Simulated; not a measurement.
Input file:

```
crystal:
  lattice:
    - [2.0056614335, 1.1579691685, 6.5458783057]
    - [-2.0056614335, 1.1579691685, 6.5458783057]
    - [0.0, -2.3159383371, 6.5458783057]
  atoms:
    - { symbol: Al, position: [0.9895743542, 0.9895743542, 0.9895743542] }
    - { symbol: Ga, position: [0.50021594, 0.50021594, 0.50021594] }
    - { symbol: As, position: [0.127196305, 0.127196305, 0.127196305] }
    - { symbol: As, position: [0.6265036675, 0.6265036675, 0.6265036675] }
basis:
  ecutwfc: 420
kpoints:
  mp_grid: { grid: [12, 12, 12] }
hamiltonian:
  xc: pbesol
scf:
  occupations: { method: gaussian, width: 0.05 }
output:
  forces: true
  stress: true
  eigenvalues: true
  write_density: true
  write_potential: true
  elf: true
  volumetric_format: npy
```

Command:

```sh
dft run input.yaml --threads 2 --pin off --max-ram 5120MiB --backend cpu --events-out ev --progress --plain --runs-dir out
```

Below, planes, directions and counts refer to the conventional cell (a = 4.01 Å, b = 4.01 Å, c = 19.64 Å, α = 90.00°, β = 90.00°, γ = 120.00°).

Space group R3m; a cell that goes back to a database of computed crystals (as listed there, or changed since), not necessarily the ambient phase; not relaxed (largest force 1.7 eV/Å).

Level of theory: DFT PBEsol, scalar-relativistic, plane waves, PAW.

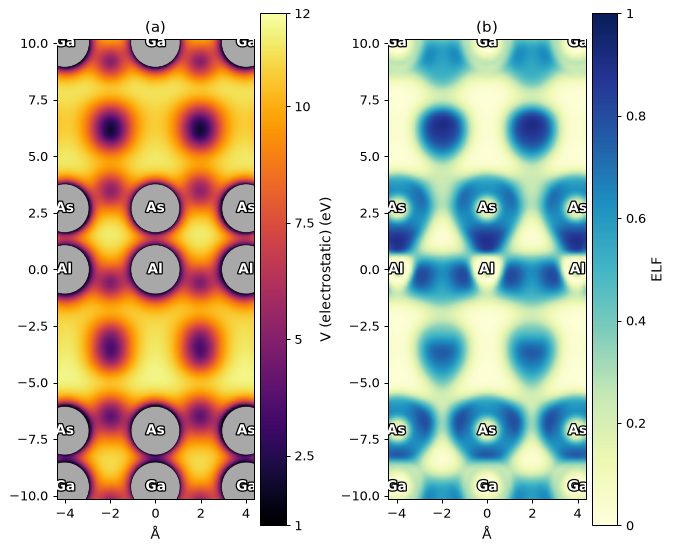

AlGaAs2. (a) electrostatic potential energy of an electron; (b) ELF on the (010) plane of the conventional cell. Grey discs cover the atomic cores in the potential map.

In a PAW calculation such maps are meaningful between the atoms, not at the nuclei.

Describe what can be read from this map.

The section cuts through Al, Ga and As sites. Al–As (2.70 Å): the ELF peaks at about 0.90 between the atoms (a covalent bond). Outside the cores the potential energy rises away from the atoms and is highest about 2.4 Å from the nearest atoms; its zero is arbitrary.

Metal or insulator at this level of theory?

It is gapped, with a Kohn–Sham gap of 0.56 eV at the computed k-points (the band edges may lie off the mesh, which would make the gap smaller).

The PBEsol single point behind this (4 atoms in its input) needed 23 s on 2 threads of Intel Xeon Platinum 8124M (Skylake/Cascade Lake), with a peak memory of 0.67 GiB. The host was shared, so the time is rough. The program was a development build.
